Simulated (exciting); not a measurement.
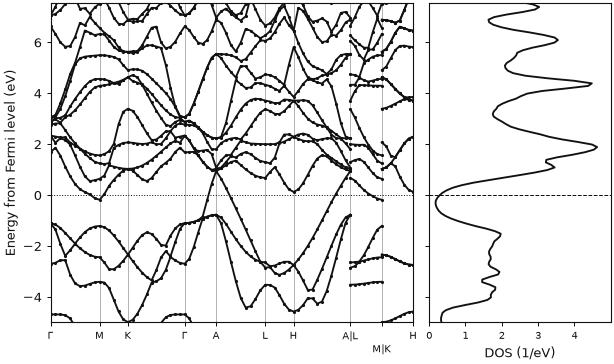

Band structure and density of states. Energies are counted from the Fermi level.

Calculation on CdI2-type CaSi2, space group P-3m1 (No. 164), 3 atoms in the cell; a = 3.850 Å, c = 5.200 Å (hexagonal axes).

Computed with exciting sodium: LDA, all-electron LAPW+lo, shipped species files, valence relativity iora*, no spin polarisation, no spin-orbit coupling, 8×8×5 k mesh, Fermi-Dirac smearing of 0.05 eV.

Does this material conduct, going by its bands?

Answer. A metal: 2 bands cross the Fermi level along this path.

What is the density of states at the Fermi level?

Answer. The density of states is about 0.29 per eV and cell at the Fermi level (mean within 0.1 eV) and changes fast nearby: within 0.3 eV it runs from 0.18 to 0.67 per eV and cell.

Most measured crystals of this composition in the Crystallography Open Database have another space group (No. 166). Bands are joined in order of energy, so crossings between the computed points show as kinks or gaps.

Run time: the LDA band structure behind this (3 atoms in its input) took 4 min of wall time on one thread of Arm Neoverse V1. Command: `OMP_NUM_THREADS=1 exciting_smp`. The host was shared with other jobs, which can slow a run.
